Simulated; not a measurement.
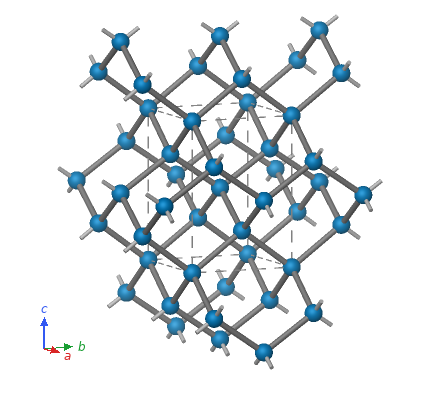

The picture shows a finite piece of the underlying net of a crystal structure, nodes on the atoms' positions. Nodes are coloured by topological kind. Short stubs are edges that leave the cut-out.

What net is this?

A uninodal 4-connected, three-periodic net. It is the dia net, known from diamond, zinc blende and cristobalite.

Give point symbol and coordination sequence.

6⁶, sequence 4, 12, 24, 42, 64.

The net was derived as follows. AlGaN2 (space group P-4m2, No. 115): the geometry relaxed with the program, DFT, LDA, plane waves, PAW. Bonds are taken as Al–N below 2.1 Å and Ga–N below 2.2 Å; no other contact counts. Simplification: prune 0- and 1-connected atoms, fold 2-connected ones into links. Al, Ga and N are 4-connected nodes.

Timing: the LDA relaxation behind this (4 atoms in its input) took 12 s (wall time) on 2 threads of Arm Neoverse V2, with a peak memory of 0.35 GiB. The host was shared with other jobs. The program was a development build.
